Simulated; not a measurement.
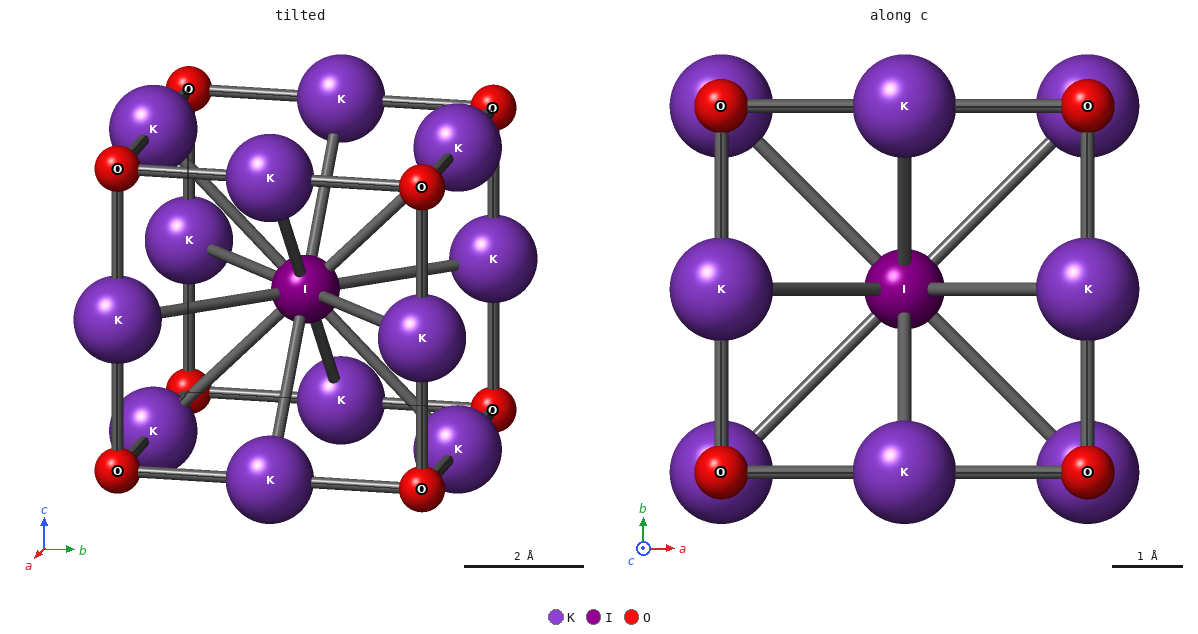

Shown here is a ball-and-stick view of the crystal, taken slightly off an axis and along the c axis. The frame is the conventional unit cell; atoms at its boundary are shown with their periodic copies.

Unit-cell dimensions: a = 5.29 Å, b = 5.29 Å, c = 5.29 Å, α = 90.00°, β = 90.00°, γ = 90.00°.

Treated as bonds: I–K up to 4.45 Å, K–O up to 3.34 Å (cut-off distances).

**Read off the composition.**

K₃IO. The cell holds 3 K, 1 I, 1 O, counting shared atoms by their share.

**Which space group does it belong to?**

Pm-3m (No. 221), with K on 3d, I on 1b and O on 1a.

**Structure type?**

Cubic antiperovskite.

**What is I bonded to?**

Twelve K in a cuboctahedral arrangement at about 3.7 Å.

**What kind of network do the bonds form?**

The bonds build a three-dimensional framework.

The structure was taken from a structure listed in the Materials Project. Earlier steps of the study may have refined or changed the cell and positions. The program was used for an electronic-structure calculation on it.

Timing: the PBE single point behind this (5 atoms in its input) needed 9 s of wall time on one thread (processor not recorded). Command: `dft run input.yaml --threads 1 --pin off --max-ram 1331MiB --backend cpu --events-out ev --progress --plain --runs-dir out`. The program was a development build.
